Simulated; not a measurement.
# TlFe2S2 (I4/mmm): reference runs

Aim: a first look at TlFe2S2 with PBE, on the cell as given.

All numbers are computed with an electronic-structure code; they aren't measurements. Logs are shortened: lines on timing, memory, paths and dates and some standing lists are left out, and cuts for length are marked.

## (1) The crystal as given

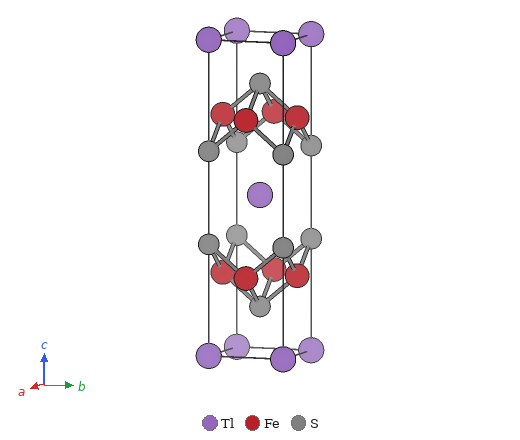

The structure, seen slightly off an axis (thallium purple, iron red, sulfur grey).

The cell comes from a database or a generator and needn't be the stable form of this composition.

## (2) Single point, PBE, collinear spin, ferromagnetic start

The input, input.yaml:

```yaml
crystal:
  lattice:
    - [-1.813012, 1.813012, 7.264464]
    - [1.813012, -1.813012, 7.264464]
    - [1.813012, 1.813012, -7.264464]
  atoms:
    - { symbol: Tl, position: [0.0, 0.0, 0.0] }
    - { symbol: Fe, position: [0.25, 0.75, 0.5], spin: 3.0 }
    - { symbol: Fe, position: [0.75, 0.25, 0.5], spin: 3.0 }
    - { symbol: S, position: [0.352717, 0.352717, 0.0] }
    - { symbol: S, position: [0.647283, 0.647283, 0.0] }
hamiltonian:
  xc: pbe
  pseudopotentials: { kind: paw }
magnetization:
  spin_polarized: true
kpoints:
  mp_grid: { grid: [10, 10, 10] }
scf:
  occupations: { method: fermi_dirac, width: 0.05 }
output:
  forces: true
  stress: true
  eigenvalues: true
```

Potentials or basis: built-in PAW.

Run with:

```console
$ dft run input.yaml --threads 2 --pin off --max-ram 5120MiB --backend cpu --events-out ev --progress --plain --runs-dir out
```

What it wrote:

```text
Warning: RAYON_NUM_THREADS=2 ignored (pool sized by the plan → 2); use --threads N
basis.fft_grid_basis auto: the FFT boxes are laid along the combinations [[1, 0, 1], [0, 1, 1], [0, 0, 1]] of the cell's own vectors, 3.626, 3.626 and 7.704 Å long. The dense box has 25×25×54 points. Along the cell's own vectors, as sized, it would have 54×54×54, 4.67 times as many. Of the 16 symmetry operations that the crystal satisfies within crystal.symmetry.tolerance (time reversal apart; of a slab, those that keep its plane) the dense box along the cell's own vectors carries 16, and the one as laid loses 12 of those. basis.fft_grid_basis: typed keeps the cell's own vectors: state it where this run's energies or levels are differenced outside the engine with another run's, or held beside a run that keeps those vectors.
Engine: dft, aarch64-unknown-linux-gnu
Pseudopotentials: kind: paw
Pseudopotential: Tl, paw, valence charge 13, recommended cutoff 420 eV (normal), Tl.paw
Pseudopotential: Fe, paw, valence charge 16, recommended cutoff 420 eV (normal), Fe.paw
Pseudopotential: S, paw, valence charge 6, recommended cutoff 420 eV (normal), S.paw
Functional definition: PBE
  parameter kappa = 0.804
  parameter beta = 0.06672455060314922
  exchange = pbe_x(kappa = kappa, mu = beta*pi^2/3)
  correlation = pbe_c(beta = beta)
Crystal: 5 atoms, lattice volume = 95.514 Å³
Basis set: ecut = 420 eV, 1877 PW (Γ), FFT grids on a1+a3, a2+a3, a3, exchange–correlation on 50×50×108 points (8 copies of the dense FFT grid, shifted against one another)
Bands: 38, of which v1, the nominal top of the filled ones, is band 29 counted from 1 (28 counted from 0)
Symmetry: 16 space group operations
Space group: I4/mmm (ITA 139), of the structure as read, at distance tolerance 4.6e-5 Å
Magnetic group: BNS 139.531 (UNI 1191), of the structure as read, at distance tolerance 4.6e-5 Å
k-points: 102 of 1000
Non-local potential: Tl, projectors of the file, l = 0: 2, l = 1: 2, l = 2: 2, l = 3: 1
Non-local potential: Fe, projectors of the file, l = 0: 3, l = 1: 2, l = 2: 3, l = 3: 1
Non-local potential: S, projectors of the file, l = 0: 2, l = 1: 2, l = 2: 2
PAW form: soft (Blöchl's): semilocal exchange-correlation on the pseudo side does not see the compensation charge
PAW one-centre angular grid: Tl, 590 points (default); XC on 64 Gauss nodes
PAW one-centre angular grid: Fe, 590 points (default); XC on 64 Gauss nodes
PAW one-centre angular grid: S, 110 points (default); XC on 64 Gauss nodes
Initial density: superposition of atomic densities (chi_scale 0.1, normalization cell, long waves kept (reshape's long-wave potential 0.36 eV rms))
Starting moments: Σ|m| = 6 μB on 2 of 5 sites
[... 15 lines left out ...]
SCF iter  10: F=—  HF=-22210.757804 eV  |F-HF|=—  |Δ(HF+E_count)|=   7.55e-8  Δρ=1.02e-5 (↑1.02e-5 ↓8.46e-6)  dr2=1.93e-7  dr2_m=5.22e-8  M=5.699 μB ∫|m|=5.837 μB  β_m=1.00  ethr=3.57e-9  ⟨swp⟩=2.4  Hψ=11235  notcnv=0  defer=503
SCF iter  11: F=—  HF=-22210.757804 eV  |F-HF|=—  |Δ(HF+E_count)|=   6.11e-9  Δρ=4.62e-6 (↑1.77e-6 ↓4.62e-6)  dr2=5.72e-8  dr2_m=5.47e-9  M=5.699 μB ∫|m|=5.837 μB  β_m=1.00  ethr=3.39e-10  ⟨swp⟩=2.0  Hψ=11420  notcnv=0  defer=503
SCF iter  12: F=-22210.757803 eV  HF=-22210.757804 eV  |F-HF|=3.63e-8  |Δ(HF+E_count)|=   1.30e-8  Δρ=3.66e-6 (↑1.30e-6 ↓3.66e-6)  dr2=4.07e-8  dr2_m=1.47e-9  M=5.699 μB ∫|m|=5.837 μB  ethr=1.00e-10  ⟨swp⟩=7.0  Hψ=26926  notcnv=0
SCF 1 converged in 12 iterations: F = -22210.757803 eV  dr2 = 4.07e-8
SCF converged after 12 iterations
Magnetization: 5.6989 μB (31.3494 up, 25.6506 down)
Absolute magnetization: 5.8375 μB (∫|ρ↑−ρ↓|, with the PAW one-centre terms)
Spin contamination: 0.1130 ħ² per cell (⟨S²⟩ above its minimum at these occupations)
Per-site moments (μB) at R_I (Å): [(0.05526603070531318, 1.3775921171991798), (2.605516265275727, 0.96864402481662), (2.605516265275727, 0.96864402481662), (0.05674263739649539, 0.9686440248166203), (0.056742637396495495, 0.96864402481662)]
Free energy (F): -22210.757803 eV
Harris-Foulkes:  -22210.757804 eV  (|F-HF|=3.63e-8)
Internal energy: -22210.735106 eV  (E = F + TS)
E sigma→0 (E₀):  -22210.746455 eV
Entropy (-TS):   -0.022697 eV (-4.539 meV/atom)
Fermi energy:    10.356184 eV
--- Per-component energies (eV) ---
  E_band       = -651.829312
  E_kinetic    = 1243.119465
  E_local      = -8865.304851  (includes V_loc(G=0)·N_el)
  E_nonlocal   = 820.868133
  E_hartree    = 3825.750875
  E_xc         = -658.994650
  E_vxc        = -618.083983  (∫ρ·V_xc dr)
  E_paw        = -14100.077671  (= ΣΔE_a)
  E_vpaw       = -883.953254  (= ΣTr[D̂ρ^β])
  E_aug_tail   = 0.001708  (compensation charges beyond the density's cutoff)
  E_ewald      = -4476.098116
  E_smearing   = -0.022697  (= −TS)
  E_closure    = 0.000000  (closes the sum)
  Σ components = -22210.757803   (vs F -22210.757803, Δ=0.00e0)
--- Forces (eV/Å), atoms counted from 1 ---
  atom   1  Tl     0.00000000     0.00000000     0.00000000
  atom   2  Fe     0.00000000     0.00000000     0.00000000
  atom   3  Fe     0.00000000    -0.00000000     0.00000000
  atom   4  S      0.00000000     0.00000000    -0.04953138
  atom   5  S      0.00000000    -0.00000000     0.04953138
  max |Σ_I F_I| component: 2.08e-17 eV/Å
--- Stress (GPa, compression-positive) ---
       -0.170330      -0.000000       0.000000
       -0.000000      -0.170330       0.000000
        0.000000      -0.000000      -0.143944
  P = ⅓ Tr σ = -0.1615 GPa (-1.615 kbar)
--- Band table (eV; the first three rows and the last of 204) ---
  k-point 0 ↑: bands = ["-78.1883", "-78.1479", "-44.3348", "-44.3348", "-44.2242", "-44.1851", "-44.1692", "-44.1692", "-4.1111", "-3.2875", "-1.4378", "-1.2499", "-1.0934", "-1.0934", "-1.0532", "2.4085", "4.5696", "5.4171", "5.4171", "5.6378", "6.4994", "6.7805", "6.7805", "8.2921", "8.4242", "8.8143", "9.1466", "9.1466", "9.1657", "9.9345", "10.5774", "10.5774", "12.6212", "14.1062", "15.6684", "16.0016", "16.2331", "16.2331"]
  k-point 1 ↑: bands = ["-78.1864", "-78.1498", "-44.3370", "-44.3176", "-44.2223", "-44.1873", "-44.1870", "-44.1676", "-3.9981", "-3.2523", "-1.3959", "-1.2258", "-1.1060", "-1.0869", "-1.0751", "2.6033", "4.6791", "5.0090", "5.4678", "5.9549", "6.4810", "6.6099", "6.6274", "8.2288", "8.2670", "8.5711", "8.6995", "8.9620", "9.5342", "9.9592", "10.2334", "10.8095", "13.1184", "13.9338", "15.2796", "15.6900", "15.9753", "16.3133"]
  k-point 2 ↑: bands = ["-78.1812", "-78.1548", "-44.3426", "-44.2724", "-44.2345", "-44.2172", "-44.1917", "-44.1636", "-3.6967", "-3.1528", "-1.2812", "-1.1744", "-1.1394", "-1.1279", "-1.0849", "3.1472", "4.5908", "4.9954", "5.5822", "5.7850", "6.2557", "6.3527", "6.8815", "7.8409", "7.8859", "8.1621", "8.4368", "8.5556", "9.5442", "9.8111", "10.0143", "10.8896", "13.5307", "13.6667", "14.0763", "15.5331", "15.6281", "16.4045"]
  k-point 101 ↓: bands = ["-75.1436", "-75.0990", "-41.3439", "-41.3439", "-41.3097", "-41.2646", "-41.1549", "-41.1549", "-3.8887", "-3.2963", "-1.4132", "-1.2359", "-1.0772", "-1.0772", "-1.0373", "2.9549", "4.5812", "6.5425", "6.5425", "7.0135", "7.1711", "7.1711", "8.3125", "9.9993", "10.4389", "10.4493", "11.5291", "11.5345", "11.5345", "12.0182", "12.3581", "12.4522", "12.4522", "15.4642", "15.4642", "15.9076", "16.1981", "16.7118"]
```

Wall time 31 s (2 threads of Arm Neoverse V1, shared host); peak memory 0.76 GiB.

Results:

```
Free energy            : -22210.7578 eV
Pressure               : -0.2 GPa
Largest force          : 0.050 eV/Å
Band gap on the k mesh : none (metal or under the smearing width)
Net moment             : 5.70 μB per cell
Absolute moment        : 5.84 μB per cell
Site moments           : Tl +0.06; Fe +2.61; S +0.06 μB
```

Forces in eV/Å, atoms in the order of the input:
```
Tl   0.000  0.000  0.000
Fe   0.000  0.000  0.000
Fe   0.000  0.000  0.000
S    0.000  0.000 -0.050
S    0.000  0.000  0.050
```

Caveat: only a ferromagnetic start was run, and an antiferromagnetic order may lie lower in energy. With open d or f shells a metallic result of PBE can be an artefact of self-interaction; +U or a hybrid may open a gap.
